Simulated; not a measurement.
# InPt3 (Yixunite) (Pm-3m): a series of runs

The runs below take InPt3 (Yixunite) through relaxation of cell and atoms, with PBEsol+D3(BJ)-ATM, PBEsol+D4.

Everything below comes from runs of the program. Logs are shortened: lines on timing, memory, paths and dates and some standing lists are left out, and cuts for length are marked.

### Step 1. The crystal as given

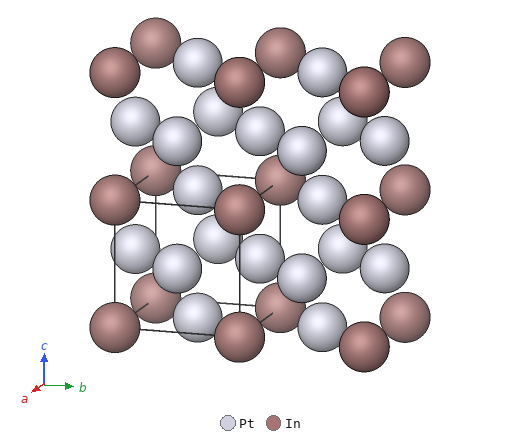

The structure, seen slightly off an axis (platinum light grey, indium brown).

### Step 2. Relaxation of cell and atoms, PBEsol+D3(BJ)-ATM

File input.yaml:

```yaml
crystal:
  lattice:
    - [3.988, 0.0, 0.0]
    - [0.0, 3.988, 0.0]
    - [0.0, 0.0, 3.988]
  atoms:
    - { symbol: Pt, position: [0.5, 0.0, 0.5] }
    - { symbol: Pt, position: [0.0, 0.5, 0.5] }
    - { symbol: Pt, position: [0.5, 0.5, 0.0] }
    - { symbol: In, position: [0.0, 0.0, 0.0] }
hamiltonian:
  xc: pbesol
  pseudopotentials: { kind: paw }
  dispersion: d3bjatm
kpoints:
  mp_grid: { grid: [7, 7, 7] }
scf:
  occupations: { method: fermi_dirac, width: 0.05 }
output:
  forces: true
  stress: true
  eigenvalues: true
relax:
  f_tol: 0.01
  max_steps: 40
  cell: { stress_tol: 0.05 }
```

Potentials or basis: built-in PAW.

Launch:

```console
$ dft run input.yaml --threads 2 --pin off --max-ram 5632MiB --backend cpu --events-out ev --progress --plain --runs-dir out
```

What it wrote:

```text
Warning: RAYON_NUM_THREADS=2 ignored (pool sized by the plan → 2); use --threads N
Engine: dft, aarch64-unknown-linux-gnu
Pseudopotentials: kind: paw
Pseudopotential: Pt, paw, valence charge 18, recommended cutoff 420 eV (normal), Pt.paw
Pseudopotential: In, paw, valence charge 13, recommended cutoff 420 eV (normal), In.paw
Functional definition: PBEsol
  exchange = pbesol_x
  correlation = pbesol_c
Crystal: 4 atoms, lattice volume = 63.426 Å³
Basis set: ecut = 420 eV, 1237 PW (Γ), exchange–correlation on 54×54×54 points (8 copies of the dense FFT grid, shifted against one another)
Bands: 41, of which v1, the nominal top of the filled ones, is band 34 counted from 1 (33 counted from 0)
Symmetry: 48 space group operations
Space group: Pm-3m (ITA 221), of the structure as read, at distance tolerance 4.0e-5 Å
k-points: 20 of 343
Non-local potential: Pt, projectors of the file, l = 0: 3, l = 1: 2, l = 2: 2, l = 3: 1
Non-local potential: In, projectors of the file, l = 0: 2, l = 1: 2, l = 2: 2, l = 3: 2
PAW form: soft (Blöchl's): semilocal exchange-correlation on the pseudo side does not see the compensation charge
PAW frozen core: Pt, regenerated for the run's functional, and the local potential with it (the file was generated under x = pbe(κ = 0.804, μ = 0.2195149727645171), c = pbe(β = 0.06672455060314922))
PAW frozen core: In, regenerated for the run's functional, and the local potential with it (the file was generated under x = pbe(κ = 0.804, μ = 0.2195149727645171), c = pbe(β = 0.06672455060314922))
PAW one-centre angular grid: Pt, 590 points (default); XC on 64 Gauss nodes
PAW one-centre angular grid: In, 590 points (default); XC on 64 Gauss nodes
Initial density: superposition of atomic densities (neutral atoms: chi_scale 0, normalization atom), corrected by the library's trained network
Initial wavefunctions: pseudopotential atomic-orbital guess
Functional: x = pbesol(κ = 0.804, μ = 0.12345679012345678), c = pbesol(β = 0.046)
SCF iter   1: F=—  HF=-42680.767825 eV  |F-HF|=—  |Δ(HF+E_count)|=         —  Δρ=1.06e-2  dr2=7.74e-2  ethr=1.77e-3  ⟨swp⟩=6.2  Hψ=3021  notcnv=0  defer=2
preconditioner: auto → Kerker (q_TF=auto, 2.753 Å⁻¹)  [metal: Δε(μ)=0.048 eV  Ē_g=11.670 eV  σ=0.050 eV  W_gap=0.23  n_scr=26 (ndim 8)  ℏωp=30.6 eV  f_vac=0.000  D(μ)=3.31/eV (n_scr^D=26)]
SCF iter   2: F=—  HF=-42680.754989 eV  |F-HF|=—  |Δ(HF+E_count)|=   1.28e-2  Δρ=5.07e-3  dr2=2.01e-2  ethr=1.16e-4  ⟨swp⟩=1.9  Hψ=1012  notcnv=0  defer=24
SCF iter   3: F=—  HF=-42680.750432 eV  |F-HF|=—  |Δ(HF+E_count)|=   4.56e-3  Δρ=9.10e-4  dr2=6.02e-4  ethr=3.00e-5  ⟨swp⟩=2.0  Hψ=1029  notcnv=0  defer=24
SCF iter   4: F=—  HF=-42680.750294 eV  |F-HF|=—  |Δ(HF+E_count)|=   1.38e-4  Δρ=1.76e-4  dr2=4.24e-5  ethr=8.99e-7  ⟨swp⟩=2.6  Hψ=1252  notcnv=0  defer=24
SCF iter   5: F=—  HF=-42680.750305 eV  |F-HF|=—  |Δ(HF+E_count)|=   1.15e-5  Δρ=5.70e-5  dr2=1.76e-6  ethr=6.32e-8  ⟨swp⟩=2.2  Hψ=1122  notcnv=0  defer=24
SCF iter   6: F=—  HF=-42680.750305 eV  |F-HF|=—  |Δ(HF+E_count)|=   6.50e-7  Δρ=1.54e-5  dr2=2.01e-7  ethr=2.62e-9  ⟨swp⟩=2.0  Hψ=1038  notcnv=0  defer=24
SCF iter   7: F=-42680.750305 eV  HF=-42680.750305 eV  |F-HF|=3.38e-9  |Δ(HF+E_count)|=   5.94e-8  Δρ=4.35e-6  dr2=1.08e-8  ethr=1.49e-10  ⟨swp⟩=8.3  Hψ=3240  notcnv=0
SCF 1 converged in 7 iterations: F = -42680.750305 eV  dr2 = 1.08e-8
relax step   1: F+E_penalty+E_count = -42680.75030471 eV  Δ(F+E_penalty+E_count) = +0.000e0 eV  max|allowed force component| = 5.910e-29 eV/Å  Δτ_max = 0.0000 Å  P = -4.306 GPa  Ω = 63.426 Å³  (7 SCF iters, dr2 threshold 1.00e-7 eV, accepted)
Crystal: 4 atoms, lattice volume = 59.810 Å³
Basis set: ecut = 420 eV, 1189 PW (Γ), exchange–correlation on 54×54×54 points (8 copies of the dense FFT grid, shifted against one another)
Initial density: handed on by an earlier stage of this run
Initial wavefunctions: those handed on with the density
iter 1 solved again at ethr=4.14e-5 eV; its pass at ethr=3.10e-3 eV (dr2=2.77e-2 eV) is discarded
SCF iter   1: F=—  HF=-42680.692080 eV  |F-HF|=—  |Δ(HF+E_count)|=         —  Δρ=6.36e-3  dr2=2.84e-2  ethr=4.14e-5  ⟨swp⟩=1.7  Hψ=3725  notcnv=0
preconditioner: auto → Kerker (q_TF=auto, 2.780 Å⁻¹)  [metal: Δε(μ)=0.051 eV  Ē_g=12.260 eV  σ=0.050 eV  W_gap=0.24  n_scr=18 (ndim 8)  ℏωp=31.5 eV  f_vac=0.000  D(μ)=3.21/eV (n_scr^D=26)]
SCF iter   2: F=—  HF=-42680.687683 eV  |F-HF|=—  |Δ(HF+E_count)|=   4.40e-3  Δρ=3.31e-3  dr2=8.58e-3  ethr=4.14e-5  ⟨swp⟩=1.0  Hψ=820  notcnv=0
SCF iter   3: F=—  HF=-42680.685889 eV  |F-HF|=—  |Δ(HF+E_count)|=   1.79e-3  Δρ=5.77e-4  dr2=3.14e-4  ethr=1.28e-5  ⟨swp⟩=2.2  Hψ=1058  notcnv=0
SCF iter   4: F=—  HF=-42680.685811 eV  |F-HF|=—  |Δ(HF+E_count)|=   7.78e-5  Δρ=1.51e-4  dr2=2.14e-5  ethr=4.68e-7  ⟨swp⟩=2.4  Hψ=1186  notcnv=0
SCF iter   5: F=—  HF=-42680.685805 eV  |F-HF|=—  |Δ(HF+E_count)|=   5.92e-6  Δρ=3.79e-5  dr2=1.23e-6  ethr=3.20e-8  ⟨swp⟩=2.0  Hψ=1018  notcnv=0
SCF iter   6: F=-42680.685805 eV  HF=-42680.685805 eV  |F-HF|=2.56e-8  |Δ(HF+E_count)|=   3.81e-7  Δρ=1.10e-5  dr2=5.77e-8  ethr=5.97e-10  ⟨swp⟩=5.6  Hψ=3240  notcnv=0
SCF 2 converged in 6 iterations: F = -42680.685805 eV  dr2 = 5.77e-8
[... 42 lines left out ...]
SCF iter   6: F=-42680.766035 eV  HF=-42680.766035 eV  |F-HF|=1.46e-11  |Δ(HF+E_count)|=  7.28e-12  Δρ=2.31e-8  dr2=5.05e-13  ethr=1.00e-12  ⟨swp⟩=1.0  Hψ=820  notcnv=0
iter 7 did not close the SCF: its close was put off for the readings that it lacked (scf_convergence_deferred on its scf_iter line)
SCF iter   7: F=-42680.766035 eV  HF=-42680.766035 eV  |F-HF|=0.00e0  |Δ(HF+E_count)|=  2.91e-11  Δρ=4.15e-9  dr2=1.08e-14  ethr=1.00e-12  ⟨swp⟩=1.0  Hψ=820  notcnv=0
iter 8 did not close the SCF: its close was put off for the readings that it lacked (scf_convergence_deferred on its scf_iter line)
SCF iter   8: F=-42680.766035 eV  HF=-42680.766035 eV  |F-HF|=0.00e0  |Δ(HF+E_count)|=  7.28e-12  Δρ=9.57e-10  dr2=8.18e-16  ethr=1.00e-12  ⟨swp⟩=1.0  Hψ=820  notcnv=0
SCF iter   9: F=-42680.766035 eV  HF=-42680.766035 eV  |F-HF|=2.91e-11  |Δ(HF+E_count)|=    0.00e0  Δρ=2.59e-10  dr2=4.68e-17  ethr=1.00e-12  ⟨swp⟩=1.1  Hψ=1721  notcnv=0
SCF 5 converged in 9 iterations: F = -42680.766035 eV  dr2 = 4.68e-17
relax step   5: F+E_penalty+E_count = -42680.76603488 eV  Δ(F+E_penalty+E_count) = +5.681e-4 eV  max|allowed force component| = 6.153e-29 eV/Å  Δτ_max = 0.0000 Å  P = +0.021 GPa  Ω = 62.273 Å³  stress off target by 2.13e-2 GPa  SCF on the basis re-selected at this cell (its energy is not comparable with the rows above)  (9 SCF iters)
basis re-selected at this cell: Δ(F+E_penalty+E_count) = +5.681e-4 eV, ΔP = +0.006 GPa vs the last step (what re-selecting the basis moved, of the pressure what is left beyond the Pulay correction that the steps carried, after the strain that the cell walked since its last selection, with what the two solves' SCF thresholds leave and, on support functions, any second-order correction that the steps lacked; it is no measure of the basis error at this ecutwfc). This SCF's stress stands 2.13e-2 GPa from its target on what of the cell is left free (relax.cell.stress_tol is 5.00e-2 GPa) and its largest allowed force component is 6.15e-29 eV/Å (relax.f_tol is 1.00e-2 eV/Å): within both
SCF converged after 9 iterations
Free energy (F): -42680.766035 eV
Harris-Foulkes:  -42680.766035 eV  (|F-HF|=2.91e-11)
Internal energy: -42680.739337 eV  (E = F + TS)
E sigma→0 (E₀):  -42680.752686 eV
Entropy (-TS):   -0.026698 eV (-6.675 meV/atom)
Fermi energy:    21.301398 eV
--- Per-component energies (eV) ---
  E_band       = -367.887042
  E_kinetic    = 2165.470863
  E_local      = -5413.668798  (includes V_loc(G=0)·N_el)
  E_nonlocal   = 978.778342
  E_hartree    = 2046.503456
  E_xc         = -997.514516
  E_vxc        = -1011.291018  (∫ρ·V_xc dr)
  E_paw        = -32035.955886  (= ΣΔE_a)
  E_vpaw       = -1180.183932  (= ΣTr[D̂ρ^β])
  E_aug_tail   = 0.000590  (compensation charges beyond the density's cutoff)
  E_ewald      = -9423.030549
  E_disp       = -2.419685  (pairwise vdW)
  E_core_change = 1.096846  (= ΣΔE_core)
  E_smearing   = -0.026698  (= −TS)
  E_closure    = 0.000000  (closes the sum)
  Σ components = -42680.766035   (vs F -42680.766035, Δ=0.00e0)
--- Forces (eV/Å), atoms counted from 1 ---
  atom   1  Pt     0.00000000    -0.00000000     0.00000000
  atom   2  Pt    -0.00000000    -0.00000000     0.00000000
  atom   3  Pt     0.00000000    -0.00000000     0.00000000
  atom   4  In    -0.00000000     0.00000000     0.00000000
  max |Σ_I F_I| component: 9.05e-29 eV/Å
--- Stress (GPa, compression-positive) ---
        0.021308      -0.000000       0.000000
       -0.000000       0.021308      -0.000000
        0.000000      -0.000000       0.021308
  P = ⅓ Tr σ = 0.0213 GPa (0.213 kbar)
--- Band table (eV; the first three rows and the last of 20) ---
  k-point 0: bands = ["-76.9762", "-76.9476", "-76.9476", "-31.3162", "-31.3162", "-31.3162", "-31.1357", "-31.1357", "-31.1357", "-31.0296", "-31.0296", "-31.0296", "6.9420", "6.9420", "7.0114", "7.0114", "7.0114", "10.4610", "14.3824", "15.9258", "15.9258", "15.9258", "16.1464", "16.1464", "19.2068", "19.2068", "19.2068", "20.4468", "20.4468", "21.3277", "21.5248", "21.5248", "21.5248", "21.8223", "21.8223", "21.8223", "27.1999", "28.5356", "28.5356", "30.5437", "30.5437"]
  k-point 1: bands = ["-76.9750", "-76.9488", "-76.9476", "-31.3084", "-31.3084", "-31.3029", "-31.1379", "-31.1379", "-31.1362", "-31.0446", "-31.0355", "-31.0355", "6.9572", "6.9724", "7.0152", "7.0255", "7.0255", "10.7118", "14.5391", "15.9612", "15.9949", "16.0188", "16.0188", "16.3313", "18.8440", "18.8440", "19.1159", "20.0450", "20.4278", "20.7238", "20.7499", "20.7499", "21.1003", "21.8230", "22.9741", "22.9741", "27.0231", "28.4426", "29.2589", "30.6164", "30.6164"]
  k-point 2: bands = ["-76.9716", "-76.9522", "-76.9476", "-31.2882", "-31.2882", "-31.2650", "-31.1452", "-31.1452", "-31.1375", "-31.0861", "-31.0490", "-31.0490", "6.9912", "7.0237", "7.0411", "7.0575", "7.0575", "11.4447", "14.8211", "15.5294", "16.0476", "16.2534", "16.2534", "16.8532", "18.2705", "18.2705", "18.9078", "18.9120", "19.7981", "19.9216", "19.9216", "20.2062", "20.6417", "21.8245", "24.6366", "24.6366", "26.0891", "28.2200", "29.8567", "29.8567", "30.5688"]
  k-point 19: bands = ["-76.9580", "-76.9566", "-76.9566", "-31.4005", "-31.2761", "-31.2749", "-31.2749", "-31.0581", "-31.0581", "-31.0411", "-31.0402", "-31.0402", "6.9584", "6.9584", "6.9594", "7.1683", "7.1683", "13.3034", "15.1300", "15.4205", "15.4205", "17.5165", "17.5165", "17.7186", "18.0574", "18.4946", "18.4946", "19.3394", "19.3394", "19.3904", "19.9674", "19.9674", "20.8841", "21.3867", "21.6302", "21.6302", "24.9042", "25.7591", "25.7591", "26.6896", "34.9633"]
--- Relaxed structure (4 steps of the walk, 3 accepted, 1 SCFs on fresh bases) ---
  F+E_penalty+E_count = -42680.76603488 eV   max|allowed force component| = 6.153e-29 eV/Å   (the final SCF, on the basis selected at the relaxed cell)
  cell:  # Å, volume = 62.2734 Å³
    - [3.9637012238630085, 7.703719777548943e-34, 1.9259299443872354e-34]
    - [6.419766481290786e-34, 3.9637012238630085, 0.0]
    - [4.49383653690355e-34, 0.0, 3.9637012238630085]
  atoms:
    - { symbol: Pt, position: [0.49999999999999994, -2.4290085685317874e-47, 0.49999999999999994] }
    - { symbol: Pt, position: [-6.734297963548296e-47, 0.49999999999999994, 0.49999999999999994] }
    - { symbol: Pt, position: [0.49999999999999994, 0.49999999999999994, -8.697176366640005e-48] }
    - { symbol: In, position: [-2.8194942204222316e-47, -4.489458342862986e-48, 4.117719753963503e-48] }
```

Wall time 8.5 s (2 threads of Arm Neoverse V2, shared host); peak memory 0.37 GiB.

Results:

```yaml
Free_energy: -42680.7660 eV
Relaxed_volume: 15.57 Å³/atom
Relaxed_cell: a = 3.964 Å, b = 3.964 Å, c = 3.964 Å, α = 90.00°, β = 90.00°, γ = 90.00°
Space_group_after_relaxing: Pm-3m (No. 221)
Energy_gained_by_relaxing: 3.9 meV/atom
Ionic_steps: 4
Pressure_after_relaxing: 0.0 GPa
Band_gap_on_the_k_mesh: none (metal or under the smearing width)
```

Step by step:
```tsv
step	energy change (eV)	largest force (eV/Å)	volume (Å³)
1	0.0000	0.0000	63.43
2	-0.0161	0.0000	62.37
3	-0.0163	0.0000	62.27
4	-0.0157	0.0000	62.27
```

Final structure:
```xyz
4
Lattice="3.9637 0.0000 0.0000 0.0000 3.9637 0.0000 0.0000 0.0000 3.9637" Properties=species:S:1:pos:R:3 pbc="T T T"
Pt    1.9819    0.0000    1.9819
Pt    0.0000    1.9819    1.9819
Pt    1.9819    1.9819    0.0000
In    0.0000    0.0000    0.0000
```

Levels at points of the mesh, in eV from the Fermi level:
```tsv
k point	band 30	band 31	band 32	band 33	band 34	band 35	band 36	band 37
(0.00, 0.00, 0.00)	0.03	0.22	0.22	0.22	0.52	0.52	0.52	5.90
```

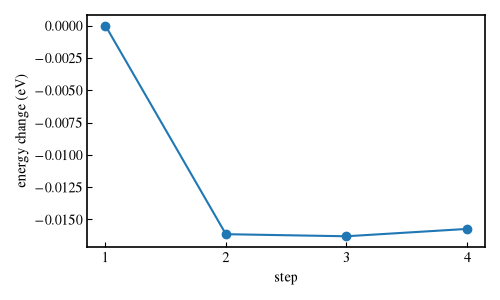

Energy along the run.

Caveat: the plane-wave basis is chosen anew once the cell has moved, so the energies of steps on either side of that aren't comparable.

### Step 3. Relaxation of cell and atoms, PBEsol+D4

Changes to input.yaml since step 2:

```diff
@@ -13,3 +13,3 @@
   pseudopotentials: { kind: paw }
-  dispersion: d3bjatm
+  dispersion: d4
 kpoints:
```

Potentials or basis: built-in PAW.

Launch:

```console
$ dft run input.yaml --threads 2 --pin off --max-ram 5632MiB --backend cpu --events-out ev --progress --plain --runs-dir out
```

It took 8.3 s on 2 threads of Arm Neoverse V2, shared host; peak memory 0.37 GiB.

The run converged. Its results:

* Free energy: -42679.9981 eV
* Relaxed volume: 15.67 Å³/atom
* Relaxed cell: a = 3.972 Å, b = 3.972 Å, c = 3.972 Å, α = 90.00°, β = 90.00°, γ = 90.00°
* Space group after relaxing: Pm-3m (No. 221)
* Energy gained by relaxing: 1.7 meV/atom
* Ionic steps: 4
* Pressure after relaxing: 0.0 GPa
* Band gap on the k mesh: none (metal or under the smearing width)

Step by step:
| step | energy change (eV) | largest force (eV/Å) | volume (Å³) |
| --- | --- | --- | --- |
| 1 | 0.0000 | 0.0000 | 63.43 |
| 2 | -0.0071 | 0.0000 | 62.71 |
| 3 | -0.0072 | 0.0000 | 62.66 |
| 4 | -0.0068 | 0.0000 | 62.66 |

Final structure:
```yaml
crystal:
  lattice:
    - [3.97194, 0.00000, 0.00000]
    - [0.00000, 3.97194, 0.00000]
    - [0.00000, 0.00000, 3.97194]
  atoms:
    - { symbol: Pt, position: [0.50000, 0.00000, 0.50000] }
    - { symbol: Pt, position: [0.00000, 0.50000, 0.50000] }
    - { symbol: Pt, position: [0.50000, 0.50000, 0.00000] }
    - { symbol: In, position: [0.00000, 0.00000, 0.00000] }
```

Levels at points of the mesh, in eV from the Fermi level:
```
           k point  band 30  band 31  band 32  band 33  band 34  band 35  band 36  band 37
(0.00, 0.00, 0.00)     0.02     0.24     0.24     0.24     0.51     0.51     0.51     5.84
```

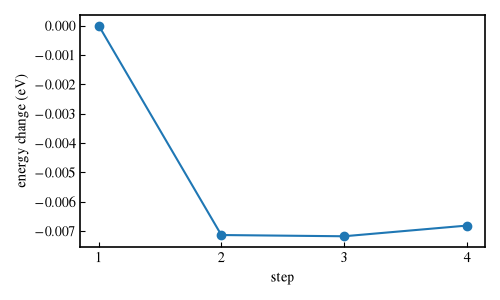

Energy along the run.

Caveat: the plane-wave basis is chosen anew once the cell has moved, so the energies of steps on either side of that aren't comparable.
